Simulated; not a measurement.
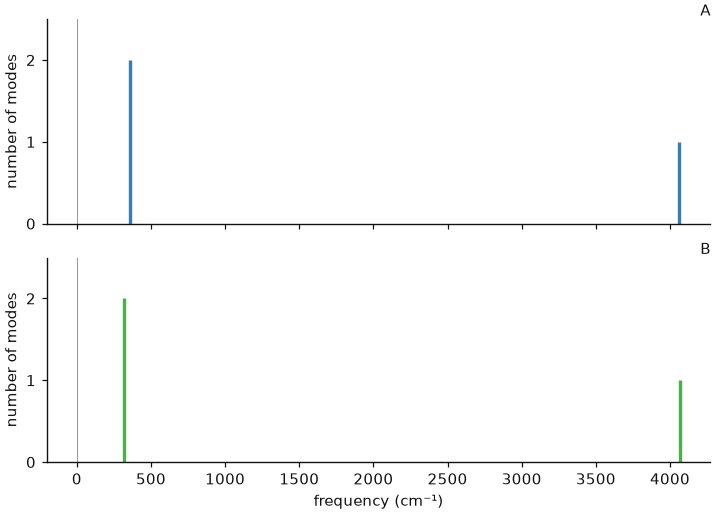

The figure compares two calculations of the zone-centre optical phonon frequencies (the three acoustic modes are left out). The first is for H, space group I4/mmm (No. 139).

Starting cell:
```
CELL_PARAMETERS angstrom
-1.15464 1.15464 1.63611
1.15464 -1.15464 1.63611
1.15464 1.15464 -1.63611
ATOMIC_POSITIONS crystal
H 0.88292 0.88292 0.00000
H 0.11708 0.11708 0.00000
```

Computed with an electronic-structure code: infrared-active and silent optical phonons at the zone centre of an insulator with atoms at rest in the given cell, intensity summed over the level, zero macroscopic field, imaginary frequencies are negative; PAW. Level: LDA, no spin polarisation.

```csv
setting,value
wave cutoff,420 eV
k mesh,12×12×12
occupations,fixed
pressure,12 GPa
```

In the second, the cell is compressed by 12.6 % in volume, to 3.81 Å³/atom, with shape and atoms relaxed (pressure 20 GPa against 12).

Which of A and B is the second calculation, and what did the change do?

Answer. A. The highest mode hardly changes (4068.2 and 4061.6 cm⁻¹) and the lowest optical mode rises from 318.4 to 357.0 cm⁻¹ (+12 %). The shift of the highest mode amounts to a Grüneisen parameter of −0.01.

Two timed runs behind this (LDA phonon) needed 7.1 s of wall time each, on one thread (processor not recorded). The program was a development build.
